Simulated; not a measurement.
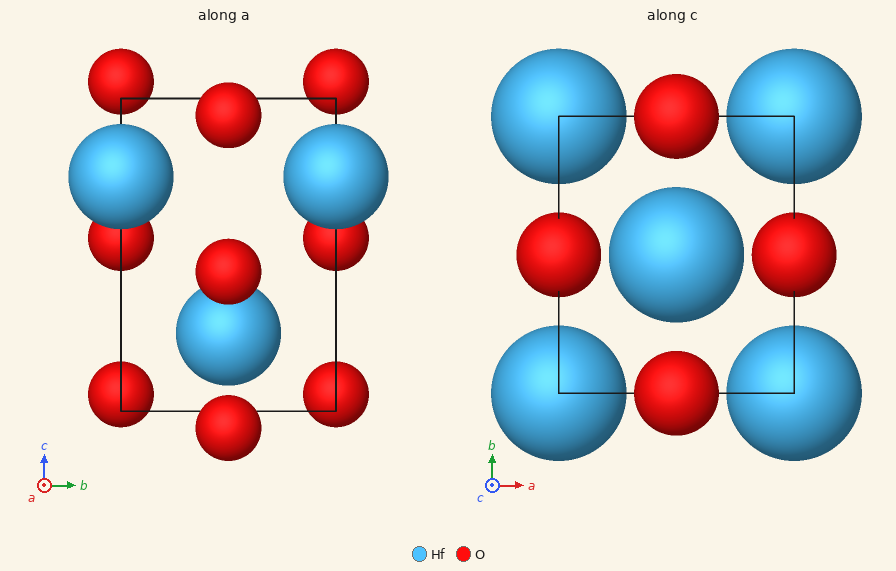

Structure drawing (spheres-only), viewed along the a axis and along the c axis. Atoms at the boundary of the conventional unit cell (the box) are drawn once for each face, edge or corner they touch. Some neighbours outside the box are added.

HfO₂, space group Pmmn (No. 59), a = 3.04 Å, b = 3.58 Å, c = 5.20 Å, α = 90.00°, β = 90.00°, γ = 90.00°.

Method used: DFT r2SCAN, scalar-relativistic, plane waves, PAW. It ran with plane-wave cutoff 500 eV, Brillouin-zone sampling on a 6×6×6 mesh, Gaussian smearing of 0.05 eV, no spin polarisation.

Question: How large a gap does the method give, if there is one?

Answer: An insulator at this level, with a gap of 5.37 eV on the k-mesh (the true edges may lie between mesh points, so the gap can be somewhat smaller).

Question: What is the pressure at this volume?

Answer: The computed pressure is 71.8 GPa (compressed: it would expand). The stress isn't hydrostatic: its largest component is 129.9 GPa in size.

The initial geometry was a structure listed in the Materials Project. The cell was then strained or its atoms displaced on purpose. A calculation with the program used it as input.

At this level of theory the run's own cell isn't at rest (compressed, at 72 GPa and forces up to 5.7 eV/Å), so its distances can differ from those at equilibrium, the more so the softer the solid.

Timing: the r2SCAN single point behind this (6 atoms in its input) took 38 s of wall time on one thread of Intel Xeon at 2.5 GHz (Skylake/Cascade Lake), with a peak memory of 0.57 GiB. Launch command: `dft run input.yaml --threads 1 --pin off --max-ram 2560MiB --backend cpu --events-out ev --progress --plain --runs-dir out`. The host was shared, and the program was a development build.
